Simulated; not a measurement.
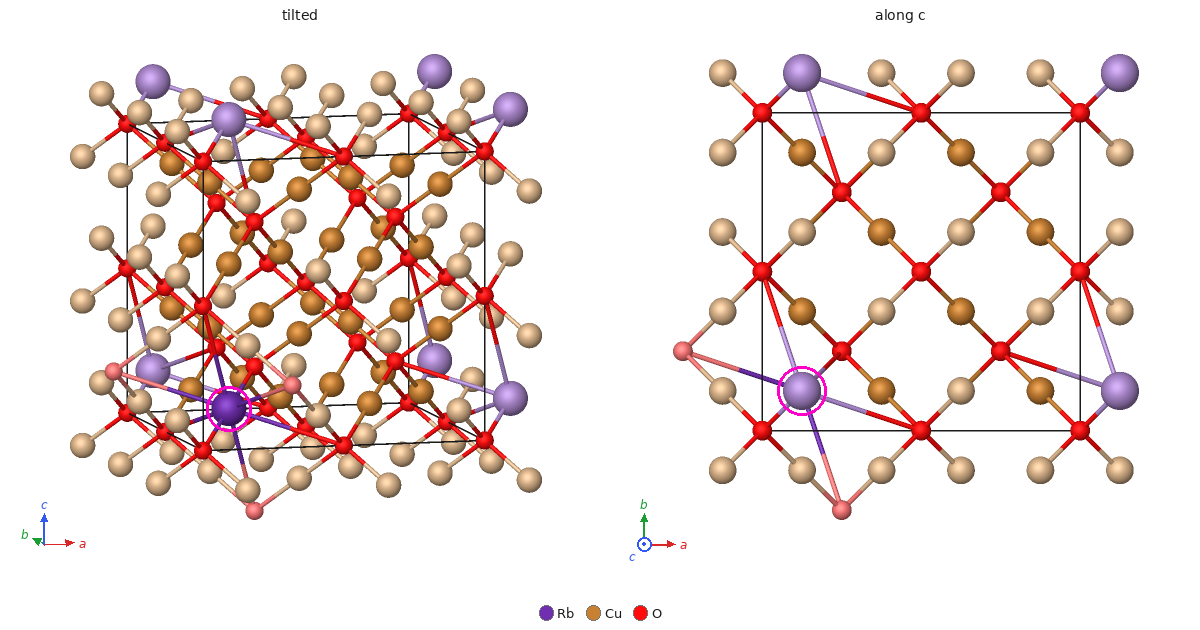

This ball-and-stick model is shown slightly off an axis and along the c axis. The edges of the simulation cell are marked. Bonded neighbours in the next cells are drawn too, in fainter colours.

Lattice: a = 8.520 Å, b = 8.520 Å, c = 8.520 Å, α = 90.00°, β = 90.00°, γ = 90.00°.

The composition is RbCu$_{31}$O$_{16}$.

Question: Give the crystal system and centring.

Answer: Rhombohedral (trigonal R) lattice; the crystal system is trigonal.

Question: What are the neighbours of Cu?

Answer: Two O in a linear arrangement at about 1.8 Å.

Question: In how many dimensions do the bonds extend?

Answer: The bonds build a three-dimensional framework.

The cell started as a structure as deposited in the Crystallography Open Database, repeated into a supercell with a point defect put in. Earlier steps of the study may have refined or changed the cell and positions. It was the input of a calculation with the program.

At this level of theory the cell isn't at rest (compressed, at 9 GPa and force components up to 5.9 eV/Å), so its distances can differ from those at equilibrium, the more so the softer the solid.

Time and hardware: a run of the calculation behind this (48 atoms in its input) took 66 s of wall time on 4 threads of Arm Neoverse V1, with a peak memory of 4.2 GiB. Command: `dft run input.yaml --threads 4 --pin off --max-ram 8192MiB --backend cpu --events-out ev --progress --plain --runs-dir out`. The host was shared with other jobs. The program was a development build.
